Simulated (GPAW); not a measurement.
System: HfS₂ (space group P-3m1).

How it was computed, with GPAW 26.7.0: PAW DFT in plane waves, on a grid or in atomic orbitals, no spin polarisation; energies at scaled volumes of the given cell, shape and fractions fixed, counted from the fit's minimum, third-order Birch-Murnaghan fit. All runs: no spin polarisation.

k mesh 6×6×3; occupations Fermi–Dirac; smearing width 0.05 eV; wave cutoff 600 eV.

Settings that differ: PBE: potentials GPAW-PAW-data-sets-(gpaw-data 1.2.1),-newer-versions; C09-vdW: potentials GPAW-PAW-data-sets-(gpaw-data-1.2.1); LDA: potentials PAW-data-sets-made-by gpaw-setup-for-the-functional; vdW-DF: potentials GPAW-PAW-data-sets-(gpaw-data-1.2.1).

Describe the result: the energy against volume, with one curve for each functional. The cases: PBE; C09-vdW; LDA; vdW-DF.

The fitted equilibrium volumes, smallest first, are LDA 22.262, C09-vdW 23.036, PBE 23.665, vdW-DF 24.522 Å³/atom. The fitted bulk moduli, smallest first, are vdW-DF 87.3, PBE 92.3, C09-vdW 98.5, LDA 104.4 GPa.

PBE:
| volume (Å³/atom) | energy (meV/atom) |
| --- | --- |
| 21.77 | 50.46 |
| 22.23 | 27.83 |
| 22.69 | 12.32 |
| 23.16 | 3.26 |
| 23.62 | 0.02 |
| 24.08 | 2.07 |
| 24.55 | 8.89 |

C09-vdW:
| volume (Å³/atom) | energy (meV/atom) |
| --- | --- |
| 21.77 | 23.60 |
| 22.23 | 9.14 |
| 22.69 | 1.62 |
| 23.16 | 0.21 |
| 23.62 | 4.36 |
| 24.08 | 13.58 |
| 24.55 | 27.39 |

LDA:
| volume (Å³/atom) | energy (meV/atom) |
| --- | --- |
| 21.77 | 3.72 |
| 22.23 | 0.01 |
| 22.69 | 2.65 |
| 23.16 | 10.96 |
| 23.62 | 24.41 |
| 24.08 | 42.46 |
| 24.55 | 64.65 |

vdW-DF:
| volume (Å³/atom) | energy (meV/atom) |
| --- | --- |
| 21.77 | 103 |
| 22.23 | 69 |
| 22.69 | 42 |
| 23.16 | 23 |
| 23.62 | 10 |
| 24.08 | 2 |
| 24.55 | 0 |

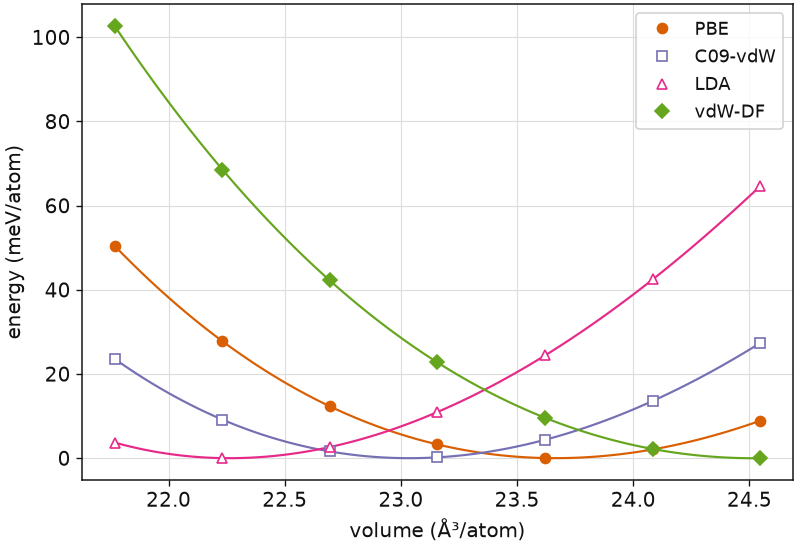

Limits of the calculation: the fit and the printed pressures may not fully agree, or the minimum may lie near the end of the range (vdW-DF); the atomic fractions, and in a volume scan the shape, are frozen while scaling, which makes layered, chain and framework solids too stiff.

Wall-clock times with 3 atoms in the input: LDA equation of state, 68 s; C09-vdW equation of state, 69 s; vdW-DF equation of state, 90 s; PBE equation of state, 1.9 min. They ran on one thread of various AMD EPYC, Arm Neoverse and Intel Xeon processors. The times give a sense of scale, and aren't a controlled comparison. The hosts were shared, so the times are rough.
